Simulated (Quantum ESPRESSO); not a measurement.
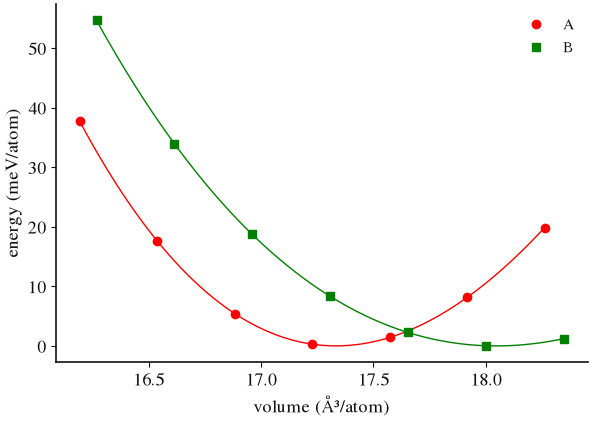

The figure compares two calculations of the energy against volume, each curve from its own zero. The first is for MgAu, space group Pm-3m (No. 221).

The cell holds 2 atoms.

Calculation (Quantum ESPRESSO 7.5): plane-wave DFT, no spin polarisation; energies at scaled volumes of the given cell, shape and fractions fixed, counted from the fit's minimum, third-order Birch-Murnaghan fit. Level: PBE.

```
       setting                    value
        k mesh                    8×8×8
   occupations              Fermi–Dirac
smearing width                  0.05 eV
    potentials  SSSP 1.3 efficiency PBE
   wave cutoff                 816.3 eV
density cutoff                  5987 eV
```

In the second, Mg is replaced by Ti on all its sites, which gives TiAu in the same structure.

**Which of A and B is the second calculation, and what did the change do?**

A. The equilibrium volume falls from 18.05 to 17.33 Å³/atom (−4.0 %) and the bulk modulus rises from 81.1 to 141.6 GPa (+75 %).

For both, limits of the calculation: spin-orbit coupling left out, heavy elements.

V0 and the bulk modulus come from third-order Birch–Murnaghan fits.

Of two timed runs behind this (PBE equation of state; inputs of 2 atoms), the shorter needed 94 s of wall time and the longer 3.4 min, on one thread of Arm Neoverse V1 or Arm Neoverse V2. Launch command: `OMP_NUM_THREADS=1 pw.x -in pw.in > pw.out`. The hosts were shared with other jobs, which can slow a run.
